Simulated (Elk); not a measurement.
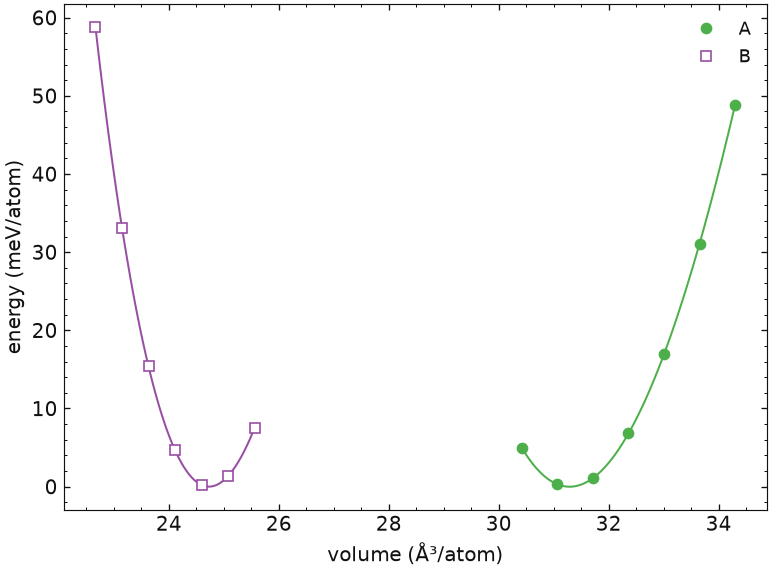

The figure compares two calculations of the energy against volume, each curve from its own zero. The first is for Te₂Pd, space group P-3m1 (No. 164).

The cell holds 3 atoms.

Method: all-electron LAPW DFT, no spin polarisation; energies at scaled volumes of the given cell, shape and fractions fixed, counted from the fit's minimum, third-order Birch-Murnaghan fit (Elk 11.2.3 (patched build)). Level: PBEsol.

k mesh 8×8×5; occupations Fermi–Dirac; smearing width 0.05 eV; potentials APW+lo converged; program settings rgkmax 10.

In the second, Pd is replaced by Hf on all its sites, which gives HfTe₂ in the same structure.

### Which of A and B is the second calculation, and what did the change do?

A. The equilibrium volume rises from 24.73 to 31.29 Å³/atom (+27 %) and the bulk modulus falls from 92.2 to 63.0 GPa (−32 %).

For both, limits of the calculation: the atomic fractions, and in a volume scan the shape, are frozen while scaling, which makes layered, chain and framework solids too stiff.

V0 and the bulk modulus come from third-order Birch–Murnaghan fits.

Of two timed runs behind this (PBEsol equation of state; inputs of 3 atoms), the shorter took 4.8 min of wall time and the longer 10 min, on 8 threads of AMD EPYC 9R45 (Zen 5) or Arm Neoverse V1. Launch command: `OMP_NUM_THREADS=8 elk`. The hosts were shared, so the times are rough.
